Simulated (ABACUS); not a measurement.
**Geometry relaxation, with input and output: ZrO$_{2}$ (part 3 of 3)**

ZrO$_{2}$ (Fm-3m, 3 atoms in the cell); Kohn-Sham DFT of a periodic cell, LDA, GBRV ultrasoft 1.5 LDA, no spin polarisation (ABACUS 3.10.1); cutoff 544.23 eV, 7×7×7 k-mesh, fermi-dirac of 0.05 eV. The structure derives from a Materials Project entry.

Geometry of the input (Å; fractional positions):
```
0.0000  2.5451  2.5451
2.5451  0.0000  2.5451
2.5451  2.5451  0.0000
Zr 0.0000  0.0000  0.0000
O  0.7500  0.7500  0.7500
O  0.2500  0.2500  0.2500
```

Log, continued:
```
 charge density convergence is achieved
 final etot is -2236.2194492 eV
 EFERMI = 14.308053594 eV

 STATE ENERGY(eV) AND OCCUPATIONS    NSPIN == 1
 1/5 kpoint (Cartesian) = 0.0000 0.0000 0.0000 (941 pws)
       1       -35.2293     0.00583090
       2       -13.1167     0.00583090
       3       -13.1167     0.00583090
       4       -13.1167     0.00583090
       5       -5.60876     0.00583090
       6       -2.78426     0.00583090
       7        6.98860     0.00583090
       8        6.98860     0.00583090
       9        6.98860     0.00583090
      10        11.9285     0.00583090
      11        11.9285     0.00583090
      12        11.9285     0.00583090
      13        15.8315    3.41493e-16
      14        15.8315    3.41493e-16
      15        19.1387    6.41272e-45
      16        22.3305    1.21180e-72

 2/5 kpoint (Cartesian) = 0.028404 0.028404 0.028404 (917 pws)
       1       -35.2183      0.0466472
       2       -13.2901      0.0466472
       3       -13.1329      0.0466472
       4       -13.1329      0.0466472
       5       -5.29214      0.0466472
       6       -3.01116      0.0466472
       7        7.19285      0.0466472
       8        7.19285      0.0466472
       9        7.57508      0.0466472
      10        11.4558      0.0466472
      11        11.5515      0.0466472
      12        11.5515      0.0466472
      13        16.2260    1.02211e-18
      14        16.2260    1.02211e-18
      15        19.6868    8.90516e-49
      16        21.6539    7.30939e-66

 3/5 kpoint (Cartesian) = 0.056808 0.056808 0.056808 (911 pws)
       1       -35.1934      0.0466472
       2       -13.6436      0.0466472
       3       -13.1688      0.0466472
       4       -13.1688      0.0466472
       5       -4.71664      0.0466472
       6       -3.31050      0.0466472
       7        7.65302      0.0466472
       8        7.65302      0.0466472
       9        8.82494      0.0466472
      10        10.6028      0.0466472
      11        11.0002      0.0466472
      12        11.0002      0.0466472
      13        16.6613    1.69212e-22
      14        16.6613    1.69212e-22
      15        19.2463    5.96999e-45
      16        21.5138    1.20467e-64

 4/5 kpoint (Cartesian) = 0.085212 0.085212 0.085212 (917 pws)
       1       -35.1734      0.0466472
       2       -13.8992      0.0466472
       3       -13.1974      0.0466472
       4       -13.1974      0.0466472
       5       -4.56981      0.0466472
       6       -3.16549      0.0466472
       7        7.99178      0.0466472
       8        7.99178      0.0466472
       9        9.72480      0.0466472
      10        10.0280      0.0466472
      11        10.8041      0.0466472
      12        10.8041      0.0466472
      13        16.5792    8.74849e-22
      14        16.5792    8.74849e-22
      15        18.9050    5.49471e-42
      16        21.3541    2.93256e-63

 5/5 kpoint (Cartesian) = 0.0000 0.0000 0.056808 (921 pws)
       1       -35.2146      0.0349854
       2       -13.3090      0.0349854
       3       -13.1573      0.0349854
       4       -13.1573      0.0349854
       5       -5.17378      0.0349854
       6       -3.09672      0.0349854
       7        7.24922      0.0349854
       8        7.24922      0.0349854
       9        7.84116      0.0349854
      10        10.3607      0.0349854
      11        11.9795      0.0349854
      12        11.9795      0.0349854
      13        16.0704    1.72234e-17
      14        16.4580    7.41490e-21
      15        19.9810    1.85816e-51
      16        21.5803    2.38687e-65

------------------------------------------------------------------------------------------
 TOTAL-FORCE (eV/Angstrom)
------------------------------------------------------------------------------------------
                       Zr1         0.0000000000         0.0000000000         0.0000000000
                        O1         0.0000000000         0.0000000000         0.0000000000
                        O2         0.0000000000         0.0000000000         0.0000000000
------------------------------------------------------------------------------------------

----------------------------------------------------------------
 TOTAL-STRESS (KBAR)
----------------------------------------------------------------
        -0.8832317570         0.0000000000        -0.0000000000
         0.0000000000        -0.8832317570        -0.0000000000
         0.0000000000        -0.0000000000        -0.8832317570
----------------------------------------------------------------
 TOTAL-PRESSURE: -0.883232 KBAR

 --------------------------------------------
 !FINAL_ETOT_IS -2236.2194492074477239 eV
 --------------------------------------------
```

Standard output:
```
ABACUS v3.10.1

               Atomic-orbital Based Ab-initio Computation at UStc

%%%%%%%%%%%%%%%%%%%%%%%%%%%%%%%%%%%%%%%%%%%%%%%%%%%%%%%%%%%%%%%%%%%%%%%%%%%%%%%%%%%%%%%%%%%%%%%%%%%%%%%%%
 Warning: the number of valence electrons in pseudopotential > 4 for Zr: [Kr] 4d2 5s2
 Pseudopotentials with additional electrons can yield (more) accurate outcomes, but may be less efficient.
 If you're confident that your chosen pseudopotential is appropriate, you can safely ignore this warning.
%%%%%%%%%%%%%%%%%%%%%%%%%%%%%%%%%%%%%%%%%%%%%%%%%%%%%%%%%%%%%%%%%%%%%%%%%%%%%%%%%%%%%%%%%%%%%%%%%%%%%%%%%

 UNIFORM GRID DIM        : 27 * 27 * 27
 UNIFORM GRID DIM(BIG)   : 40 * 40 * 40
 UNIFORM GRID DIM(DENSE) : 40 * 40 * 40
 ---------------------------------------------------------
 Self-consistent calculations for electrons
 ---------------------------------------------------------
 SPIN    KPOINTS         PROCESSORS  THREADS
 1       20              4           4
 ---------------------------------------------------------
 Use plane wave basis
 ---------------------------------------------------------
 ELEMENT NATOM       XC
 Zr      1
 O       2
 ---------------------------------------------------------
 Initial plane wave basis and FFT box
 ---------------------------------------------------------
 -------------------------------------------
 SELF-CONSISTENT :
 -------------------------------------------
 START CHARGE      : atomic
 ITER       ETOT/eV          EDIFF/eV         DRHO
 DA1     -2.22975799e+03   0.00000000e+00   1.0691e+00
 DA2     -2.23199734e+03  -2.23934526e+00   1.4573e+00
 DA3     -2.23614480e+03  -4.14746138e+00   2.1918e-02
 DA4     -2.23621848e+03  -7.36773108e-02   9.7027e-04
 DA5     -2.23621895e+03  -4.73374172e-04   1.2522e-04
 DA6     -2.23621945e+03  -4.96990869e-04   4.9954e-06
 DA7     -2.23621944e+03   5.64389661e-06   1.5887e-06
 DA8     -2.23621945e+03  -5.63149097e-06   4.2998e-08
 DA9     -2.23621945e+03  -5.09585697e-08   2.7836e-09
----------------------------------------------------------------
 TOTAL-STRESS (KBAR)
----------------------------------------------------------------
        -0.8832317570         0.0000000000        -0.0000000000
         0.0000000000        -0.8832317570        -0.0000000000
         0.0000000000        -0.0000000000        -0.8832317570
----------------------------------------------------------------
 TOTAL-PRESSURE: -0.883232 KBAR
```

Trajectory as extended XYZ (Å, eV, eV/Å), 12 frames, from step=0 to step=11:
```
3
Lattice="0.0000 2.5451 2.5451 2.5451 0.0000 2.5451 2.5451 2.5451 0.0000" Properties=species:S:1:pos:R:3:forces:R:3 step=0 energy=-2236.18575 pressure_GPa=-9.10
Zr    0.0000    0.0000    0.0000    0.0000   0.0000   0.0000
O     3.8176    3.8176    3.8176    0.0000   0.0000   0.0000
O     1.2725    1.2725    1.2725    0.0000   0.0000   0.0000
3
Lattice="0.0000 2.5398 2.5398 2.5398 0.0000 2.5398 2.5398 2.5398 0.0000" Properties=species:S:1:pos:R:3:forces:R:3 step=1 energy=-2236.19637 pressure_GPa=-7.63
Zr    0.0000    0.0000    0.0000    0.0000   0.0000   0.0000
O     3.8097    3.8097    3.8097    0.0000   0.0000   0.0000
O     1.2699    1.2699    1.2699    0.0000   0.0000   0.0000
3
Lattice="0.0000 2.5301 2.5301 2.5301 0.0000 2.5301 2.5301 2.5301 0.0000" Properties=species:S:1:pos:R:3:forces:R:3 step=2 energy=-2236.21071 pressure_GPa=-4.84
Zr    0.0000    0.0000    0.0000    0.0000   0.0000   0.0000
O     3.7952    3.7952    3.7952    0.0000   0.0000   0.0000
O     1.2651    1.2651    1.2651    0.0000   0.0000   0.0000
3
Lattice="0.0000 2.5177 2.5177 2.5177 0.0000 2.5177 2.5177 2.5177 0.0000" Properties=species:S:1:pos:R:3:forces:R:3 step=3 energy=-2236.21910 pressure_GPa=-1.05
Zr    0.0000    0.0000    0.0000    0.0000   0.0000   0.0000
O     3.7766    3.7766    3.7766    0.0000   0.0000   0.0000
O     1.2589    1.2589    1.2589    0.0000   0.0000   0.0000
3
Lattice="0.0000 2.5049 2.5049 2.5049 0.0000 2.5049 2.5049 2.5049 0.0000" Properties=species:S:1:pos:R:3:forces:R:3 step=4 energy=-2236.21562 pressure_GPa=3.19
Zr    0.0000    0.0000    0.0000    0.0000   0.0000   0.0000
O     3.7573    3.7573    3.7573    0.0000   0.0000   0.0000
O     1.2524    1.2524    1.2524    0.0000   0.0000   0.0000
3
Lattice="0.0000 2.5053 2.5053 2.5053 0.0000 2.5053 2.5053 2.5053 0.0000" Properties=species:S:1:pos:R:3:forces:R:3 step=5 energy=-2236.21597 pressure_GPa=3.05
Zr    0.0000    0.0000    0.0000    0.0000   0.0000   0.0000
O     3.7579    3.7579    3.7579    0.0000   0.0000   0.0000
O     1.2526    1.2526    1.2526    0.0000   0.0000   0.0000
3
Lattice="0.0000 2.5061 2.5061 2.5061 0.0000 2.5061 2.5061 2.5061 0.0000" Properties=species:S:1:pos:R:3:forces:R:3 step=6 energy=-2236.21656 pressure_GPa=2.76
Zr    0.0000    0.0000    0.0000    0.0000   0.0000   0.0000
O     3.7592    3.7592    3.7592    0.0000   0.0000   0.0000
O     1.2531    1.2531    1.2531    0.0000   0.0000   0.0000
3
Lattice="0.0000 2.5074 2.5074 2.5074 0.0000 2.5074 2.5074 2.5074 0.0000" Properties=species:S:1:pos:R:3:forces:R:3 step=7 energy=-2236.21731 pressure_GPa=2.34
Zr    0.0000    0.0000    0.0000    0.0000   0.0000   0.0000
O     3.7611    3.7611    3.7611    0.0000   0.0000   0.0000
O     1.2537    1.2537    1.2537    0.0000   0.0000   0.0000
3
Lattice="0.0000 2.5089 2.5089 2.5089 0.0000 2.5089 2.5089 2.5089 0.0000" Properties=species:S:1:pos:R:3:forces:R:3 step=8 energy=-2236.21813 pressure_GPa=1.82
Zr    0.0000    0.0000    0.0000    0.0000   0.0000   0.0000
O     3.7634    3.7634    3.7634    0.0000   0.0000   0.0000
O     1.2545    1.2545    1.2545    0.0000   0.0000   0.0000
3
Lattice="0.0000 2.5107 2.5107 2.5107 0.0000 2.5107 2.5107 2.5107 0.0000" Properties=species:S:1:pos:R:3:forces:R:3 step=9 energy=-2236.21880 pressure_GPa=1.23
Zr    0.0000    0.0000    0.0000    0.0000   0.0000   0.0000
O     3.7661    3.7661    3.7661    0.0000   0.0000   0.0000
O     1.2554    1.2554    1.2554    0.0000   0.0000   0.0000
3
Lattice="0.0000 2.5127 2.5127 2.5127 0.0000 2.5127 2.5127 2.5127 0.0000" Properties=species:S:1:pos:R:3:forces:R:3 step=10 energy=-2236.21928 pressure_GPa=0.58
Zr    0.0000    0.0000    0.0000    0.0000   0.0000   0.0000
O     3.7690    3.7690    3.7690    0.0000   0.0000   0.0000
O     1.2563    1.2563    1.2563    0.0000   0.0000   0.0000
3
Lattice="0.0000 2.5148 2.5148 2.5148 0.0000 2.5148 2.5148 2.5148 0.0000" Properties=species:S:1:pos:R:3:forces:R:3 step=11 energy=-2236.21945 pressure_GPa=-0.09
Zr    0.0000    0.0000    0.0000    0.0000   0.0000   0.0000
O     3.7721    3.7721    3.7721    0.0000   0.0000   0.0000
O     1.2574    1.2574    1.2574    0.0000   0.0000   0.0000
```

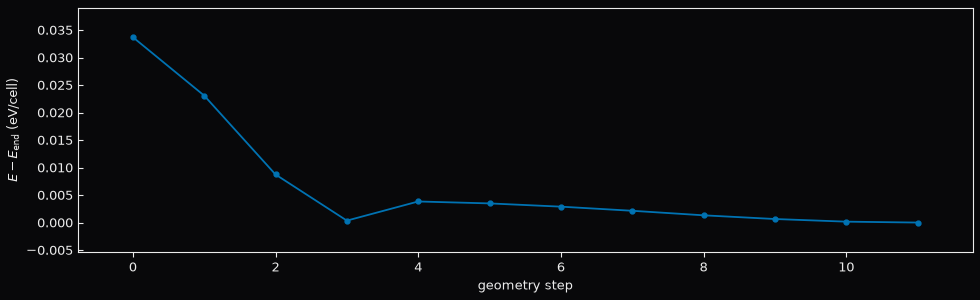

*Progress of the relaxation, step by step (steps are counted from 0).*

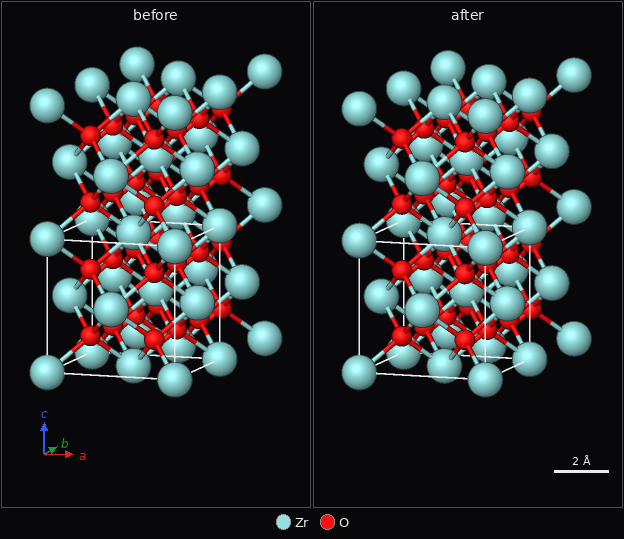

*Before (left) and after (right) the relaxation, at one scale (ball-and-stick view of the cell 4 times as large as that of the calculation, set on its symmetry axes, repeated 1 × 2 × 2, seen slightly off an axis).*

Over 11 geometry steps the energy falls by 33.7 meV per cell of the calculation. All forces vanish by symmetry, so only the cell relaxes. Pressure: −9.10 GPa at the start and −0.09 GPa at the end. No atom moves by more than 0.005 Å relative to the cell. The drawn cell changes as follows: a = b = c 5.090 → 5.030 Å (−1.2 %); the volume changes by −3.5 %. Distances before and after: Zr1–O2 2.204 → 2.178 Å. The space group stays Fm-3m (No. 225). (Atoms are counted from 1 in the order of the input.)

Results in brief:

```json
{"quantity": "outcome", "value": "converged"}
{"quantity": "space group (tolerance 0.01 Å)", "value": "Fm-3m (225)"}
{"quantity": "electrons treated", "value": "24"}
{"quantity": "free energy", "value": "−2236.2194 eV"}
{"quantity": "Fermi energy", "value": "14.308 eV"}
{"quantity": "gap on the k-point mesh", "value": "3.44 eV"}
{"quantity": "pressure", "value": "−0.09 GPa"}
{"quantity": "final volume", "value": "31.81 Å³"}
{"quantity": "largest force (length of the vector) at the end", "value": "under 0.001 eV/Å"}
{"quantity": "final cell", "value": "a = 3.556 Å, b = 3.556 Å, c = 3.556 Å, α = 60.00°, β = 60.00°, γ = 60.00°"}
```

Hardware: 4 MPI ranks of AMD EPYC 7R43 (Zen 3). The host was shared with other jobs.
